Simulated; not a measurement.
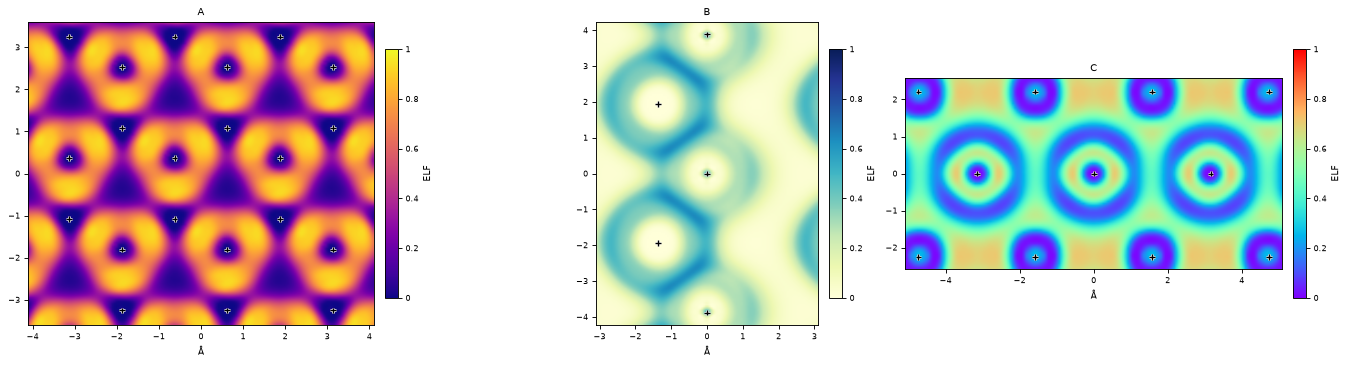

The electron localisation function of 3 systems, each on a plane through atoms (crosses mark nuclei in the plane).

Computed with DFT PBEsol, scalar-relativistic, plane waves, PAW.

System 1: TiAl, the (101̄) plane of the conventional cell. Space group P4mm; a structure from a database of computed crystals, not necessarily the ambient phase; changed on purpose from its base cell (all Al atoms moved +0.025 Å, as atom 2 towards its neighbour atom 2 (Al) at 3.156 A); computed without spin polarisation.

```xyz
2
Lattice="0.0000 3.1565 0.0000 0.0000 0.0000 3.1565 3.1565 0.0000 0.0000" Properties=species:S:1:pos:R:3 pbc="T T T"
Ti    0.0000    0.0000    0.0000
Al    1.5532    1.5782    1.5782
```

System 2: GaSb, the (101) plane of the conventional cell. Space group F-43m; computed pressure about 35 GPa in this cell.

```yaml
crystal:
  lattice:
    - [5.49225, 0.00000, 0.00000]
    - [0.00000, 0.00000, -5.49225]
    - [0.00000, 5.49225, 0.00000]
  atoms:
    - { symbol: Ga, position: [0.50000, 0.50000, 0.00000] }
    - { symbol: Ga, position: [0.00000, 0.50000, 0.50000] }
    - { symbol: Ga, position: [0.00000, 0.00000, 0.00000] }
    - { symbol: Ga, position: [0.50000, 0.00000, 0.50000] }
    - { symbol: Sb, position: [0.75000, 0.75000, 0.25000] }
    - { symbol: Sb, position: [0.25000, 0.75000, 0.75000] }
    - { symbol: Sb, position: [0.25000, 0.25000, 0.25000] }
    - { symbol: Sb, position: [0.75000, 0.25000, 0.75000] }
```

System 3: BN, the (001) plane of the conventional cell. Space group R3m; a cell that goes back to a database of computed crystals (as listed there, or changed since), not necessarily the ambient phase.

```xyz
6
Lattice="2.5042 0.0000 0.0000 -1.2521 2.1687 0.0000 0.0000 0.0000 10.4446" Properties=species:S:1:pos:R:3 pbc="T T T"
B     1.2521    0.7229    3.4776
B     0.0000    1.4458    6.9591
B     0.0000    0.0000   10.4406
N     0.0000    0.0000    3.4761
N     1.2521    0.7229    6.9576
N     0.0000    1.4458   10.4392
```

Match each panel to its system.

Panel A is system 3, BN: the plane holds B and N. B–N (1.45 Å): the ELF peaks at about 0.95 between the atoms (a shared but strongly polarised pair). Panel B is system 2, GaSb: the plane holds Ga and Sb. Ga–Sb (2.38 Å): the ELF peaks at about 0.65 between the atoms. Panel C is system 1, TiAl: the plane holds Ti and Al. Ti–Al (2.72 Å): the ELF is about 0.25 at the midpoint (no localised pair shows between them).

Wall-clock times with 2 atoms in the input: PBEsol single point, 12 s; PBEsol cell relaxation (2 runs), 16 to 37 s each. They ran on one thread of AMD EPYC 9R45 (Zen 5) or Arm Neoverse V2. Launch command of the longest: `dft run input.yaml --threads 1 --pin off --max-ram 2560MiB --backend cpu --events-out ev --progress --plain --runs-dir out`. This isn't a like-for-like benchmark. The hosts were shared, so the times are rough. The program was a development build.
